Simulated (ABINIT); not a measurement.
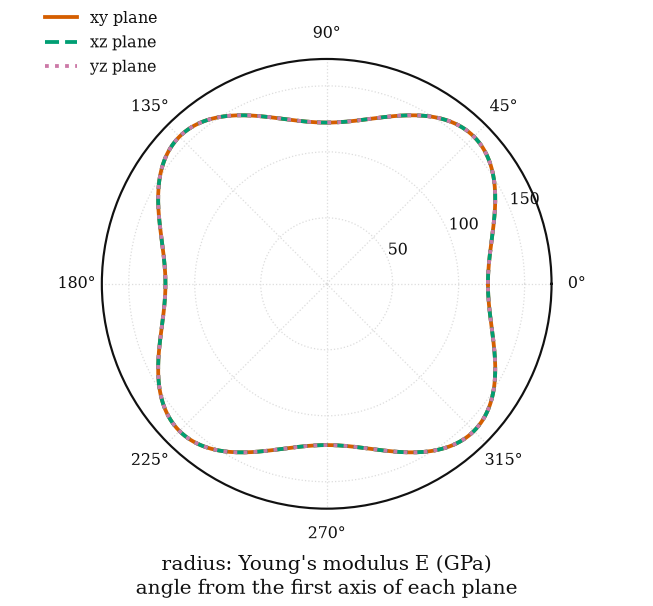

The picture above shows the Young's modulus as a function of direction in the xy, xz and yz planes.

Computed with ABINIT 10.8.3: plane-wave DFT, no spin polarisation; elastic constants in Voigt order on the axes of the given cell. Level: PBE.

For which of these solids was it computed?
A. Si, Fd-3m (No. 227), 20.5 Å³/atom
B. ScF₃, Pm-3m (No. 221), 16.7 Å³/atom
C. Al₂O₃, R-3c (No. 167), 8.7 Å³/atom

A, Si: E along x, y, z: 122, 122, 122 GPa. The others give: Al₂O₃, E along x, y, z: 390, 390, 421 GPa; ScF₃, E along x, y, z: 231, 231, 231 GPa.

Timing: 3 timed runs behind this (PBE elastic-constant) took 5.7 to 28 min of wall time each, on 1 to 4 threads or MPI ranks of various AMD EPYC, Arm Neoverse and Intel Xeon processors. Shared hosts.
